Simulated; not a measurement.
A periodic structure is given below.

```
CELL_PARAMETERS angstrom
4.89164 0.00000 0.00000
0.00000 3.81975 0.00000
0.00000 0.00000 6.61600
ATOMIC_POSITIONS crystal
Si 0.71346 0.75000 0.60210
Si 0.28654 0.25000 0.39790
Si 0.21346 0.75000 0.89790
Si 0.78654 0.25000 0.10210
Ni 0.52658 0.75000 0.28700
Ni 0.47342 0.25000 0.71300
Ni 0.02658 0.75000 0.21300
Ni 0.97342 0.25000 0.78700
Ni 0.67907 0.75000 0.93448
Ni 0.32093 0.25000 0.06552
Ni 0.17907 0.75000 0.56552
Ni 0.82093 0.25000 0.43448
```

> Say what kind of structure these coordinates give.

The material is SiNi2. Space group: Pnma (No. 62). Lattice: primitive orthorhombic. In the cell are 4 Si, 8 Ni, which makes 4 formula units. Each Si has ten Ni at 2.21 to 2.63 Å. Some metal-metal contacts may not be counted. The bonds build a three-dimensional framework.

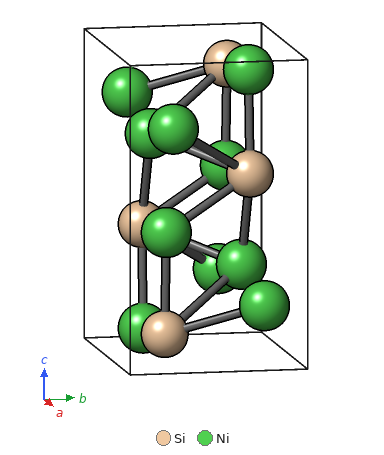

The structure above is drawn in ball-and-stick style and viewed slightly off an axis. Atoms at the boundary of the conventional unit cell (the box) are drawn once for each face, edge or corner they touch.

Starting structure: a structure based on an entry of the Materials Project. The cell was then strained or its atoms displaced on purpose. It was the input of a calculation with the program.

Cost: the LDA single point behind this (12 atoms in its input) took 8.4 s of wall time on 8 threads of Intel Xeon Platinum 8259CL (Skylake/Cascade Lake), with a peak memory of 1.2 GiB. Launch command: `dft run input.yaml --threads 8 --pin off --max-ram 20480MiB --backend cpu --events-out ev --progress --plain --runs-dir out`. The host was shared, and the program was a development build.
